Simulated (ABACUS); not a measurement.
# CoO (I4/mmm) in ABACUS: equation of state

Aim: energy against volume of CoO in PBE, for its equilibrium volume and stiffness.

Everything below comes from runs of ABACUS 3.10.1. Logs are shortened: lines on timing, memory, paths and dates and some standing lists are left out, and cuts for length are marked.

### 1 The structure

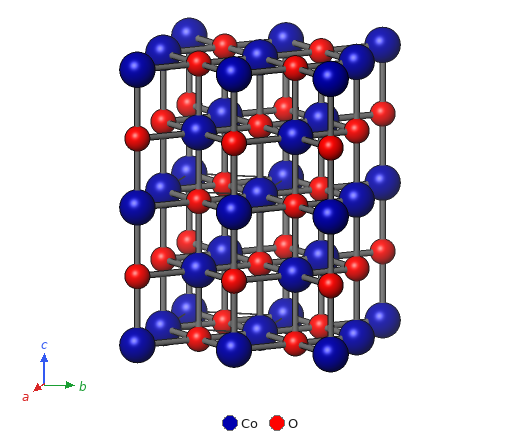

The structure, seen slightly off an axis (cobalt blue, oxygen red).

### 2 Equation of state, PBE, collinear spin, ferromagnetic start, 9.01 Å³/atom (volume scaled by 0.94)

Input file INPUT:

```
INPUT_PARAMETERS
suffix              CoO
calculation         scf
basis_type          pw
pseudo_dir          ./
symmetry            1
dft_functional      pbe
ecutwfc             97
pseudo_rcut         10
nspin               2
nbands              17
ks_solver           dav
smearing_method     fd
smearing_sigma      0.00367493
scf_thr             1e-08
scf_nmax            100
mixing_type         broyden
mixing_beta         0.4
cal_force           1
cal_stress          1
kpar                4
```

Input file STRU:

```
ATOMIC_SPECIES
Co 58.9332 Co.upf
O 15.9990 O.upf

LATTICE_CONSTANT
1.8897261246

LATTICE_VECTORS
-1.4772158519 1.4772158519 2.0642304156
1.4772158519 -1.4772158519 2.0642304156
1.4772158519 1.4772158519 -2.0642304156

ATOMIC_POSITIONS
Direct

Co
0.0
1
0.0000000000 0.0000000000 0.0000000000 1 1 1 mag 2

O
0.0
1
0.5000000000 0.5000000000 0.0000000000 1 1 1 mag 0
```

Input file KPT:

```
K_POINTS
0
Gamma
12 12 12 0 0 0
```

Potentials or basis: PseudoDojo NC SR 0.4.1 PBE standard, plane waves.

Command:

```sh
$ OMP_NUM_THREADS=1 mpirun -np 4 abacus > log
```

running log:

```text
ABACUS v3.10.1

               Atomic-orbital Based Ab-initio Computation at UStc

 ------------------------------------------------------------------------------------

 READING GENERAL INFORMATION
                           global_out_dir = OUT.CoO/
                           global_in_card = INPUT
                               pseudo_dir = ./
                              orbital_dir =
                                    DSIZE = 4
                                    GSIZE = 1

 READING UNITCELL INFORMATION
                                    ntype = 2
                  lattice constant (Bohr) = 1.88973
              lattice constant (Angstrom) = 1

 READING ATOM TYPE 1
                               atom label = Co
                      L=0, number of zeta = 1
                      L=1, number of zeta = 1
                      L=2, number of zeta = 1
             number of atom for this type = 1
               magnetization of element 1 = 2

 READING ATOM TYPE 2
                               atom label = O
                      L=0, number of zeta = 1
                      L=1, number of zeta = 1
                      L=2, number of zeta = 1
             number of atom for this type = 1
               magnetization of element 2 = 0

                        TOTAL ATOM NUMBER = 2
DIRECT COORDINATES
    atom                   x                   y                   z     mag                  vx                  vy                  vz
taud_Co1            0.0000000000        0.0000000000        0.0000000000  2.0000        0.0000000000        0.0000000000        0.0000000000
taud_O1            0.5000000000        0.5000000000        0.0000000000  0.0000        0.0000000000        0.0000000000        0.0000000000

                          Volume (Bohr^3) = 121.591
                             Volume (A^3) = 18.018

 Lattice vectors: (Cartesian coordinate: in unit of a_0)
             -1.47722            +1.47722            +2.06423
             +1.47722            -1.47722            +2.06423
             +1.47722            +1.47722            -2.06423
 Reciprocal vectors: (Cartesian coordinate: in unit of 2 pi/a_0)
                   +0           +0.338475           +0.242221
            +0.338475                  +0           +0.242221
            +0.338475           +0.338475                  +0
 The esolver type has been set to : ksdft_pw

                PAO radial cut off (Bohr) = 10

 Read in pseudopotential file is Co.upf
                     pseudopotential type = NC
          exchange-correlation functional = PBE
                 nonlocal core correction = 1
                        valence electrons = 17
                                     lmax = 2
                           number of zeta = 4
                     number of projectors = 6
                           L of projector = 0
                           L of projector = 0
                           L of projector = 1
                           L of projector = 1
                           L of projector = 2
                           L of projector = 2
                PAO radial cut off (Bohr) = 10

 Read in pseudopotential file is O.upf
                     pseudopotential type = NC
          exchange-correlation functional = PBE
                 nonlocal core correction = 1
                        valence electrons = 6
                                     lmax = 2
                           number of zeta = 2
                     number of projectors = 5
                           L of projector = 0
                           L of projector = 0
                           L of projector = 1
                           L of projector = 1
                           L of projector = 2
     initial pseudo atomic orbital number = 14
 The readin total magnetization is 2

 SETUP THE ELECTRONS NUMBER
            electron number of element Co = 17
      total electron number of element Co = 17
             electron number of element O = 6
       total electron number of element O = 6
            AUTOSET number of electrons:  = 23
                           occupied bands = 12
                                   NBANDS = 17
                                   NLOCAL = 18

%%%%%%%%%%%%%%%%%%%%%%%%%%%%%%%%%%%%%%%%%%%%%%%%%%%%%%%%%%%%%%%%%%%%%%%%%%%%%%%%%%%%%%%%%%%%%%%%%%%%%%%%%%
 Warning: the number of valence electrons in pseudopotential > 9 for Co: [Ar] 3d7 4s2
 Pseudopotentials with additional electrons can yield (more) accurate outcomes, but may be less efficient.
 If you're confident that your chosen pseudopotential is appropriate, you can safely ignore this warning.
%%%%%%%%%%%%%%%%%%%%%%%%%%%%%%%%%%%%%%%%%%%%%%%%%%%%%%%%%%%%%%%%%%%%%%%%%%%%%%%%%%%%%%%%%%%%%%%%%%%%%%%%%%

 SETUP THE PLANE WAVE BASIS
 energy cutoff for charge/potential (unit:Ry) = 388
            fft grid for charge/potential = [ 36, 36, 36 ]
                        fft grid division = [ 1, 1, 1 ]
        big fft grid for charge/potential = [ 36, 36, 36 ]
                                     nbxx = 46656
                                     nrxx = 46656

 SETUP PLANE WAVES FOR CHARGE/POTENTIAL
                    number of plane waves = 15705
                         number of sticks = 949

 PARALLEL PW FOR CHARGE/POTENTIAL
     PROC   COLUMNS(POT)             PW
        1            949          15705
 --------------- sum -------------------
        1            949          15705
                            number of |g| = 1008
                                  max |g| = 35.0791
                                  min |g| = 0

----------- Double Check Mixing Parameters Begin ------------
mixing_type: broyden
mixing_beta: 0.4
mixing_gg0: 1
mixing_gg0_min: 0.1
mixing_beta_mag: 1.6
mixing_gg0_mag: 0
mixing_ndim: 8
----------- Double Check Mixing Parameters End ------------

 LATTICE VECTORS: (CARTESIAN COORDINATE: IN UNIT OF A0)
             -1.47722            +1.47722            +2.06423
             +1.47722            -1.47722            +2.06423
             +1.47722            +1.47722            -2.06423
                       right hand lattice = 1
                                   NORM_A = 2.9369
                                   NORM_B = 2.9369
                                   NORM_C = 2.9369
                           ALPHA (DEGREE) = 119.605
                           BETA  (DEGREE) = 119.605
                           GAMMA (DEGREE) = 90.6861

 The lattice vectors have been changed (STRU_SIMPLE.cif)

(for optimal symmetric configuration:)
                             BRAVAIS TYPE = 6
                     BRAVAIS LATTICE NAME = 06. Tetrogonal I (body-centered)
                                    ibrav = 6
                                    IBRAV = 6
                                  BRAVAIS = BODY CENTERED TETROGONAL CELL
                       LATTICE CONSTANT A = 2.95443
                                C/A RATIO = 1.39738
Original cell was already a primitive cell.
                        ROTATION MATRICES = 16
              PURE POINT GROUP OPERATIONS = 16
                   SPACE GROUP OPERATIONS = 16
                              POINT GROUP = D_4h
               POINT GROUP IN SPACE GROUP = D_4h

 SETUP K-POINTS
                                    nspin = 2
                   Input type of k points = Monkhorst-Pack(Gamma)
                                   nkstot = 1728
                       right hand lattice = 1
(for reciprocal lattice: )
                             BRAVAIS TYPE = 6
                     BRAVAIS LATTICE NAME = 06. Tetrogonal I (body-centered)
                                    ibrav = 6
                       right hand lattice = 1
(for k-lattice: )
                             BRAVAIS TYPE = 6
                     BRAVAIS LATTICE NAME = 06. Tetrogonal I (body-centered)
                                    ibrav = 6
                       right hand lattice = 1
                        ROTATION MATRICES = 16
                               nkstot_ibz = 163
K-POINTS REDUCTION ACCORDING TO SYMMETRY
     IBZ    DIRECT_X    DIRECT_Y    DIRECT_Z  WEIGHT  ibz2bz
       1  0.00000000  0.00000000  0.00000000  0.0006       0
       2 -0.08333333  0.00000000  0.08333333  0.0046       1
       3 -0.16666667  0.00000000  0.16666667  0.0046       2
       4 -0.25000000  0.00000000  0.25000000  0.0046       3
       5 -0.33333333  0.00000000  0.33333333  0.0046       4
       6 -0.41666667  0.00000000  0.41666667  0.0046       5
[... 22 lines left out ...]
      29  0.33333333  0.25000000  0.41666667  0.0093      40
      30  0.41666667  0.25000000  0.33333333  0.0093      41
[... 133 further k points ...]

                               nkstot now = 163
[... K-POINTS DIRECT COORDINATES: 163 rows ...]

           k-point number in this process = 41
       minimum distributed K point number = 40
[... stars of the k points ...]
                             nks(nspin=2) = 82
                          nkstot(nspin=2) = 326

[... K-POINTS CARTESIAN COORDINATES: 82 rows ...]

[... K-POINTS DIRECT COORDINATES: 82 rows ...]

 SETUP PLANE WAVES FOR WAVE FUNCTIONS
     energy cutoff for wavefunc (unit:Ry) = 97
              fft grid for wave functions = [ 36, 36, 36 ]
                    number of plane waves = 2841
                         number of sticks = 299

 PARALLEL PW FOR WAVE FUNCTIONS
     PROC   COLUMNS(POT)             PW
        1            299           2841
 --------------- sum -------------------
        1            299           2841

 SETUP NONLOCAL PSEUDOPOTENTIALS IN PLANE WAVE BASIS
 Co non-local projectors:
 projector 1 L=0
 projector 2 L=0
 projector 3 L=1
 projector 4 L=1
 projector 5 L=2
 projector 6 L=2
 O non-local projectors:
 projector 1 L=0
 projector 2 L=0
 projector 3 L=1
 projector 4 L=1
 projector 5 L=2
      TOTAL NUMBER OF NONLOCAL PROJECTORS = 31

 Init Non-Local PseudoPotential table :
 Init Non-Local-Pseudopotential done.

                                     npwx = 1976

 Make real space PAO into reciprocal space.
       max mesh points in Pseudopotential = 1001
     dq(describe PAO in reciprocal space) = 0.01
                                    max q = 1186

 number of pseudo atomic orbitals for Co is 4
WARNING: norm of atomic wavefunction # 4 of atomic type Co is 0.999928, renormalized

 number of pseudo atomic orbitals for O is 2

 -------------------------------------------
 SELF-CONSISTENT
 -------------------------------------------
                                 init_chg = atomic

 PW ALGORITHM --------------- ION=   1  ELEC=   1--------------------------------
 Notice: Threshold on eigenvalues was too large.
 hsover_error=0.23 > DRHO=0.190843
 Origin diag ethr = 0.01
 New diag ethr = 0.000829752
          total magnetism (Bohr mag/cell) = 2.40822
       absolute magnetism (Bohr mag/cell) = 2.40823
                        nelec for spin up = 12.7041
                      nelec for spin down = 10.2959

 Density error is 0.191213743617
                          Error Threshold = 0.000829751504558
----------------------------------------------------------
     Energy           Rydberg                 eV
----------------------------------------------------------
 E_KohnSham     -339.0196059437      -4612.5983745485
 E_Harris       -338.2066589980      -4601.5376639161
 E_Fermi        1.1069370003         15.0606505307
----------------------------------------------------------
[... 183 lines left out ...]
 Density error is 6.04314957879e-09
                          Error Threshold = 1.03775673781e-10
----------------------------------------------------------
     Energy           Rydberg                 eV
----------------------------------------------------------
 E_KohnSham     -339.0638367102      -4613.2001650009
 E_KS(sigma->0) -339.0626722995      -4613.1843223803
 E_Harris       -339.0640119449      -4613.2025491902
 E_band         -19.8915038920       -270.6377947206
 E_one_elec     -145.1978839197      -1975.5185588506
 E_Hartree      88.4294377171        1203.1442238881
 E_xc           -64.5557601417       -878.3261766485
 E_Ewald        -217.7373015444      -2962.4679681485
 E_entropy(-TS) -0.0023288214        -0.0316852413
 E_descf        0.0000000000         0.0000000000
 E_exx          0.0000000000         0.0000000000
 E_Fermi        1.1486551891         15.6282556088
----------------------------------------------------------

 charge density convergence is achieved
 final etot is -4613.200165 eV
 EFERMI = 15.628255609 eV

 STATE ENERGY(eV) AND OCCUPATIONS    NSPIN == 2
SPIN UP :
 1/41 kpoint (Cartesian) = 0.0000 0.0000 0.0000 (1965 pws)
       1       -81.1284    0.000578704
       2       -44.5206    0.000578704
       3       -44.4542    0.000578704
       4       -44.4542    0.000578704
       5       -5.25324    0.000578704
       6        12.0850    0.000578704
[... 9 lines left out ...]
      16        34.1790        0.00000
      17        34.1790        0.00000
[... 78 lines left out ...]
       1       -81.1236     0.00462963
       2       -44.5481     0.00462963
       3       -44.4808     0.00462963
       4       -44.4611     0.00462963
       5       -3.93665     0.00462963
       6        7.05227     0.00462963
[... 9 lines left out ...]
      16        29.6544        0.00000
      17        29.9448        0.00000

[... levels at 76 further k points ...]

------------------------------------------------------------------------------------------
 TOTAL-FORCE (eV/Angstrom)
------------------------------------------------------------------------------------------
                       Co1         0.0000000000         0.0000000000         0.0000000000
                        O1         0.0000000000         0.0000000000         0.0000000000
------------------------------------------------------------------------------------------

----------------------------------------------------------------
 TOTAL-STRESS (KBAR)
----------------------------------------------------------------
       119.5109552234        -0.0000000000        -0.0000000000
        -0.0000000000       119.5109552234         0.0000000000
        -0.0000000000        -0.0000000000       130.0345662189
----------------------------------------------------------------
 TOTAL-PRESSURE: 123.018826 KBAR

 --------------------------------------------
 !FINAL_ETOT_IS -4613.2001650009178775 eV
 --------------------------------------------
```

Run time: 1.8 min. Hardware: 4 MPI ranks of Intel Xeon Platinum 8488C (Sapphire Rapids), shared host; peak memory 0.48 GiB.

What came out:

```yaml
Free_energy: -4613.2002 eV
Pressure: 12.3 GPa
Band_gap_on_the_k_mesh: none (metal or under the smearing width)
Net_moment: 2.88 μB per cell
Absolute_moment: 2.90 μB per cell
```

Caveat: a cell with one magnetic atom can't hold antiferromagnetic order, which such compounds often take; semilocal functionals often make such compounds metallic where correlation or magnetic order opens a gap, which also shifts bond lengths.

### 3 Equation of state, PBE, collinear spin, ferromagnetic start, 9.20 Å³/atom (volume scaled by 0.96)

INPUT is that of step 2.

STRU, as its differences from that of step 2:

```diff
@@ -8,5 +8,5 @@
 LATTICE_VECTORS
--1.4772158519 1.4772158519 2.0642304156
-1.4772158519 -1.4772158519 2.0642304156
-1.4772158519 1.4772158519 -2.0642304156
+-1.4876191232 1.4876191232 2.0787677284
+1.4876191232 -1.4876191232 2.0787677284
+1.4876191232 1.4876191232 -2.0787677284
```

KPT is that of step 2.

Potentials or basis: PseudoDojo NC SR 0.4.1 PBE standard, plane waves.

Command:

```sh
$ OMP_NUM_THREADS=1 mpirun -np 4 abacus > log
```

Run time: 1.9 min. Hardware: 4 MPI ranks of Intel Xeon Platinum 8488C (Sapphire Rapids), shared host; peak memory 0.48 GiB.

The run converged. Its results:

```yaml
Free_energy: -4613.2244 eV
Pressure: 7.9 GPa
Band_gap_on_the_k_mesh: none (metal or under the smearing width)
Net_moment: 2.93 μB per cell
Absolute_moment: 2.95 μB per cell
```

Caveat: a cell with one magnetic atom can't hold antiferromagnetic order, which such compounds often take; semilocal functionals often make such compounds metallic where correlation or magnetic order opens a gap, which also shifts bond lengths.

[end of part 1 of 2]
